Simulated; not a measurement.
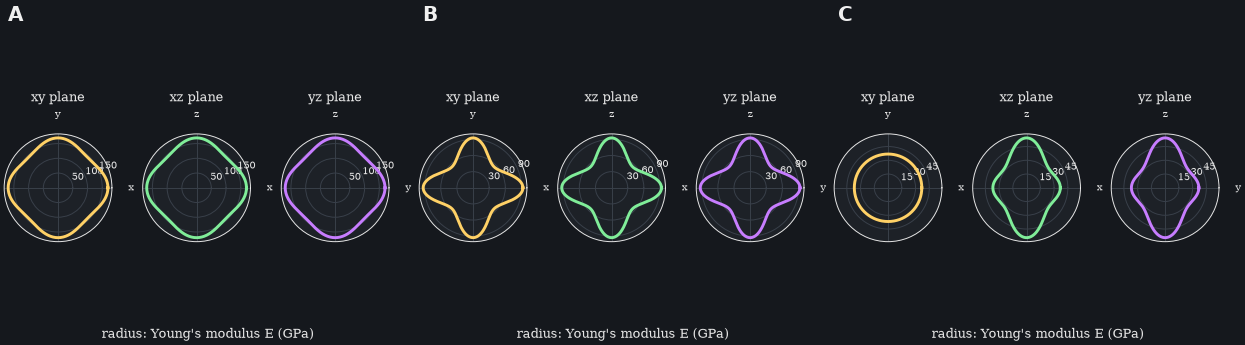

Each panel shows the Young's modulus as a function of direction in the xy, xz and yz planes for one of these solids: BaS, Fm-3m (No. 225), 32.6 Å³/atom; CdSe, P6_3mc (No. 186), 28.1 Å³/atom; SrO, Fm-3m (No. 225), 16.9 Å³/atom.

Method: plane-wave DFT, no spin polarisation; elastic constants in Voigt order on the axes of the given cell. Level: PBE.

Q: Which panel belongs to which solid?

A: A is SrO (E along x, y, z: 169, 169, 169 GPa); B is BaS (E along x, y, z: 92.8, 92.8, 92.8 GPa); C is CdSe (E along x, y, z: 36.8, 36.8, 54.4 GPa).

For SrO, limits of the calculation: cell stressed by over 3 GPa.

Timing: 3 timed runs behind this (PBE elastic-constant) took 2.7 s to 3 min of wall time each, on 2 threads of Arm Neoverse V2 or Intel Xeon at 2.5 GHz (Skylake/Cascade Lake). Shared hosts; development build.
